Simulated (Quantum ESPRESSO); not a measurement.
# ZrSe2 (P-3m1) in Quantum ESPRESSO: convergence with smearing width

Aim: find how far smearing width must go before the results for ZrSe2 settle, at LDA. This setting moves, with any that are tied to it; all else stays.

Everything below comes from runs of Quantum ESPRESSO 7.5. Logs are shortened: lines on timing, memory, paths and dates and some standing lists are left out, and cuts for length are marked.

**1. The structure**

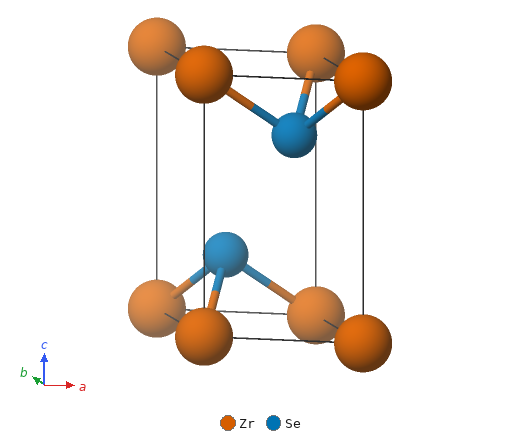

The structure, seen slightly off an axis (zirconium orange, selenium blue).

**2. With smearing width 0.5 eV**

Input file pw.in:

```
&CONTROL
  calculation = 'scf'
  prefix = 'pwscf'
  outdir = './tmp'
  pseudo_dir = './pseudo'
  tprnfor = .true.
  tstress = .true.
  disk_io = 'nowf'
/
&SYSTEM
  ibrav = 0
  nat = 3
  ntyp = 2
  ecutwfc = 45
  ecutrho = 360
  nbnd = 19
  occupations = 'smearing'
  smearing = 'fd'
  degauss = 0.03674932
/
&ELECTRONS
  conv_thr = 6d-10
  electron_maxstep = 120
  mixing_beta = 0.5
/
ATOMIC_SPECIES
Zr    91.2240 zr_lda_v1.uspp.F.UPF
Se    78.9710 se_lda_v1.uspp.F.UPF
CELL_PARAMETERS angstrom
   3.7980000000    0.0000000000    0.0000000000
  -1.8990000000    3.2891644836    0.0000000000
   0.0000000000    0.0000000000    6.1920000000
ATOMIC_POSITIONS crystal
Zr     0.0000000000    0.0000000000    0.0000000000
Se     0.6666666667    0.3333333333    0.7500000000
Se     0.3333333333    0.6666666667    0.2500000000
K_POINTS automatic
8 8 5 0 0 0
```

Potentials or basis: GBRV 1.5 LDA.

Started as:

```bash
OMP_NUM_THREADS=1 pw.x -in pw.in > pw.out
```

Wall time 44 s (1 thread of Arm Neoverse V1, shared host); peak memory 0.27 GiB.

Results:

```
Free energy            : -2530.5539 eV
Pressure               : -2.5 GPa
Largest force          : 0.108 eV/Å
Band gap on the k mesh : 0.51 eV, indirect (least direct gap 1.21 eV)
```

**3. With smearing width 0.3 eV**

Changes to pw.in since step 2:

```diff
@@ -18,3 +18,3 @@
   smearing = 'fd'
-  degauss = 0.03674932
+  degauss = 0.02204959
 /
```

Potentials or basis: GBRV 1.5 LDA.

Started as:

```bash
OMP_NUM_THREADS=1 pw.x -in pw.in > pw.out
```

It took 43 s on 1 thread of Arm Neoverse V1, shared host; peak memory 0.27 GiB.

What came out:

| Item | Value |
| --- | --- |
| Free energy | -2530.2705 eV |
| Pressure | -3.1 GPa |

**4. With smearing width 0.2 eV**

Changes to pw.in since step 3:

```diff
@@ -18,3 +18,3 @@
   smearing = 'fd'
-  degauss = 0.02204959
+  degauss = 0.01469973
 /
```

Started as:

```bash
OMP_NUM_THREADS=1 pw.x -in pw.in > pw.out
```

Run time: 42 s. Hardware: 1 thread of Arm Neoverse V1, shared host; peak memory 0.27 GiB.

Results:

- Free energy: -2530.2125 eV
- Pressure: -3.2 GPa
- Largest force: 0.033 eV/Å

**5. With smearing width 0.136 eV**

Changes to pw.in since step 4:

```diff
@@ -18,3 +18,3 @@
   smearing = 'fd'
-  degauss = 0.01469973
+  degauss = 0.00999582
 /
```

Started as:

```bash
OMP_NUM_THREADS=1 pw.x -in pw.in > pw.out
```

It took 42 s on 1 thread of Arm Neoverse V1, shared host; peak memory 0.27 GiB.

Results:

```
Free energy   : -2530.1960 eV
Pressure      : -3.2 GPa
Largest force : 0.051 eV/Å
```

**6. With smearing width 0.1 eV**

Changes to pw.in since step 5:

```diff
@@ -18,3 +18,3 @@
   smearing = 'fd'
-  degauss = 0.00999582
+  degauss = 0.00734986
 /
```

Potentials or basis: GBRV 1.5 LDA.

Started as:

```bash
OMP_NUM_THREADS=1 pw.x -in pw.in > pw.out
```

Wall time 42 s (1 thread of Arm Neoverse V1, shared host); peak memory 0.27 GiB.

It converged, with:

- Free energy: -2530.1915 eV
- Pressure: -3.2 GPa
- Largest force: 0.060 eV/Å

**7. With smearing width 0.05 eV**

Changes to pw.in since step 6:

```diff
@@ -18,3 +18,3 @@
   smearing = 'fd'
-  degauss = 0.00734986
+  degauss = 0.00367493
 /
```

Started as:

```bash
OMP_NUM_THREADS=1 pw.x -in pw.in > pw.out
```

Run time: 42 s. Hardware: 1 thread of Arm Neoverse V1, shared host; peak memory 0.27 GiB.

It converged, with:

* Free energy: -2530.1890 eV
* Pressure: -3.2 GPa
* Largest force: 0.070 eV/Å
* Band gap on the k mesh: 0.33 eV, indirect (least direct gap 0.98 eV)

**8. With smearing width 0.025 eV**

Changes to pw.in since step 7:

```diff
@@ -18,3 +18,3 @@
   smearing = 'fd'
-  degauss = 0.00367493
+  degauss = 0.00183747
 /
```

Started as:

```bash
OMP_NUM_THREADS=1 pw.x -in pw.in > pw.out
```

It took 42 s on 1 thread of Arm Neoverse V1, shared host; peak memory 0.27 GiB.

Results (log left out):

```
Free energy            : -2530.1889 eV
Pressure               : -3.1 GPa
Largest force          : 0.071 eV/Å
Band gap on the k mesh : 0.33 eV, indirect (least direct gap 0.98 eV)
```

**9. With smearing width 0.01 eV**

Changes to pw.in since step 8:

```diff
@@ -18,3 +18,3 @@
   smearing = 'fd'
-  degauss = 0.00183747
+  degauss = 0.00073499
 /
```

Potentials or basis: GBRV 1.5 LDA.

Started as:

```bash
OMP_NUM_THREADS=1 pw.x -in pw.in > pw.out
```

pw.out:

```text
This program is part of the open-source Quantum ESPRESSO suite
     for quantum simulation of materials; please cite
[... 6 lines left out ...]
     using ibrav=0 with symmetry is DISCOURAGED, use correct ibrav instead

     G-vector sticks info
     --------------------
     sticks:   dense  smooth     PW     G-vecs:    dense   smooth      PW
     Sum        1285     649    199                60239    21409    3417

     Using Slab Decomposition

     bravais-lattice index     =            0
     lattice parameter (alat)  =       7.1772  a.u.
     unit-cell volume          =     521.9971 (a.u.)^3
     number of atoms/cell      =            3
     number of atomic types    =            2
     number of electrons       =        24.00
     number of Kohn-Sham states=           19
     kinetic-energy cutoff     =      45.0000  Ry
     charge density cutoff     =     360.0000  Ry
     scf convergence threshold =      6.0E-10
     mixing beta               =       0.5000
     number of iterations used =            8  plain     mixing
     Exchange-correlation= SLA  PZ   NOGX NOGC
                           (   1   1   0   0   0   0   0)

     celldm(1)=   7.177180  celldm(2)=   0.000000  celldm(3)=   0.000000
     celldm(4)=   0.000000  celldm(5)=   0.000000  celldm(6)=   0.000000

     crystal axes: (cart. coord. in units of alat)
               a(1) = (   1.000000   0.000000   0.000000 )
               a(2) = (  -0.500000   0.866025   0.000000 )
               a(3) = (   0.000000   0.000000   1.630332 )

     reciprocal axes: (cart. coord. in units 2 pi/alat)
               b(1) = (  1.000000  0.577350 -0.000000 )
               b(2) = (  0.000000  1.154701  0.000000 )
               b(3) = (  0.000000 -0.000000  0.613372 )

     PseudoPot. # 1 for Zr read from file:
     zr_lda_v1.uspp.F.UPF
     Pseudo is Ultrasoft + core correction, Zval = 12.0
     Generated by new atomic code, or converted to UPF format
     Using radial grid of  887 points,  6 beta functions with:
                l(1) =   0
                l(2) =   0
[... 40 lines left out ...]
        k(    5) = (   0.0000000   0.1443376   0.1226744), wk =   0.0375000
        k(    6) = (   0.0000000   0.1443376   0.2453488), wk =   0.0375000
[... 32 lines left out ...]
        k(   39) = (  -0.1250000   0.5051815  -0.1226744), wk =   0.0750000
        k(   40) = (  -0.1250000   0.5051815  -0.2453488), wk =   0.0750000

     Dense  grid:    60239 G-vectors     FFT dimensions: (  45,  45,  72)

     Smooth grid:    21409 G-vectors     FFT dimensions: (  32,  32,  50)

     Initial potential from superposition of free atoms

     starting charge      23.9981, renormalised to      24.0000

     negative rho (up, down):  6.135E-02 0.000E+00
     Starting wfcs are   21 randomized atomic wfcs

     Self-consistent Calculation

     iteration #  1     ecut=    45.00 Ry     beta= 0.50
     Davidson diagonalization with overlap
     ethr =  1.00E-02,  avg # of iterations =  3.9

     Threshold (ethr) on eigenvalues was too large:
     Diagonalizing with lowered threshold

     Davidson diagonalization with overlap
     ethr =  4.80E-04,  avg # of iterations =  1.6

     negative rho (up, down):  6.219E-02 0.000E+00
[... 67 lines left out ...]
     iteration #  9     ecut=    45.00 Ry     beta= 0.50
     Davidson diagonalization with overlap
     ethr =  3.76E-11,  avg # of iterations =  1.7

     negative rho (up, down):  6.315E-02 0.000E+00

     End of self-consistent calculation

          k = 0.0000 0.0000 0.0000 (  2671 PWs)   bands (ev):

   -42.3398 -20.4426 -20.3344 -20.3344  -6.2779  -5.0203   2.2664   4.2607
     4.2607   6.9426   6.9426   6.9926   7.9715   7.9715   8.4876  11.3147
    11.3147  11.4577  11.9274
[... 231 lines left out ...]
   -42.3275 -20.5067 -20.3980 -20.3901  -5.3010  -5.0087   2.5454   3.3647
     4.3484   4.5835   5.2109   5.6208   7.8833   9.2769   9.6210  11.1736
    12.4000  12.6727  13.7522

     the Fermi energy is     7.1492 ev

!    total energy              =    -185.96545395 Ry
     estimated scf accuracy    <          2.6E-10 Ry
     smearing contrib. (-TS)   =      -0.00000000 Ry
     internal energy E=F+TS    =    -185.96545395 Ry

     The total energy is F=E-TS. E is the sum of the following terms:
     one-electron contribution =     -49.49495539 Ry
     hartree contribution      =      32.85498532 Ry
     xc contribution           =     -76.28553748 Ry
     ewald contribution        =     -93.03994640 Ry

     convergence has been achieved in   9 iterations

     negative rho (up, down):  6.315E-02 0.000E+00

     Forces acting on atoms (cartesian axes, Ry/au):

     atom    1 type  1   force =     0.00000000   -0.00000000    0.00000000
     atom    2 type  2   force =     0.00000000    0.00000000    0.00276790
     atom    3 type  2   force =     0.00000000    0.00000000   -0.00276790

     Total force =     0.003914     Total SCF correction =     0.000033

     Computing stress (Cartesian axis) and pressure

     negative rho (up, down):  6.315E-02 0.000E+00
          total   stress  (Ry/bohr**3)                   (kbar)     P=      -31.48
  -0.00025685   0.00000000   0.00000000          -37.78        0.00        0.00
   0.00000000  -0.00025685  -0.00000000            0.00      -37.78       -0.00
  -0.00000000  -0.00000000  -0.00012821           -0.00       -0.00      -18.86

=------------------------------------------------------------------------------=
   JOB DONE.
=------------------------------------------------------------------------------=
```

Run time: 42 s. Hardware: 1 thread of Arm Neoverse V1, shared host; peak memory 0.27 GiB.

What came out:

```
Free energy            : -2530.1889 eV
Pressure               : -3.1 GPa
Largest force          : 0.071 eV/Å
Band gap on the k mesh : 0.33 eV, indirect (least direct gap 0.98 eV)
```

**10. The series at a glance**

```csv
smearing width,"energy less the tightest run, at zero smearing (meV/atom)",pressure (GPa),largest force (eV/Å),SCF cycles,CPU time (s),peak memory (GiB)
0.5 eV,50.04,-2.51,0.108,9,44,0.27
0.3 eV,13.91,-3.11,0.002,9,43,0.27
0.2 eV,4.29,-3.19,0.033,9,42,0.27
0.136 eV,1.40,-3.19,0.051,9,42,0.27
0.1 eV,0.62,-3.17,0.060,9,42,0.27
0.05 eV,0.07,-3.15,0.070,9,42,0.27
0.025 eV,0.00,-3.15,0.071,9,42,0.27
0.01 eV,0.00,-3.15,0.071,9,42,0.27
```

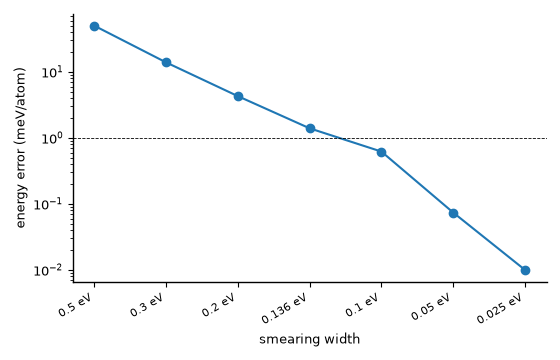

Size of the energy error against the tightest run, which is left out; errors under 0.01 meV/atom are drawn at 0.01, and the dashed line marks 1 meV/atom.

Against the tightest run, the energy stays within 1 meV/atom from 0.1 eV on; the pressure stays within 0.1 GPa from 0.3 eV on; the largest force stays within 0.005 eV/Å from 0.05 eV on. The tightest run that finished is the yardstick and may itself not be fully converged.

Caveats: an odd mesh through Γ misses points on the zone boundary, where band edges often lie.
